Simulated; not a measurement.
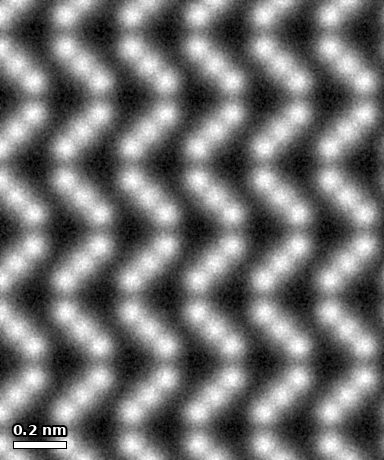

iDPC-like image of CO₂. Simulated as the projected potential of neutral atoms (B = 0.8 Å²) blurred by a 0.50 Å probe, the thin-sample limit of integrated differential phase contrast. The display is stretched by a gamma of 0.65; percentages refer to the linear signal. Shot noise was added.

> What two-dimensional lattice does the image show, and how large is its cell?

The pattern repeats on a rectangular net of 2.6 × 5.1 Å.

> Which plane group does this projection have?

p2mg: mirror lines in one direction, glide lines across them, twofold points on the glide lines.

The crystal is CO$_{2}$ (Pa-3, No. 205) seen along [001]. Structure used: the end point of a relaxation (final pressure about 5 GPa) with DFT, PAW plane waves, r2scan.

Cost: the run behind this (12 atoms in its input) took 56 s of wall time on 2 threads of Intel Xeon 6975P-C (Granite Rapids). The host was shared with other jobs. The program was a development build.
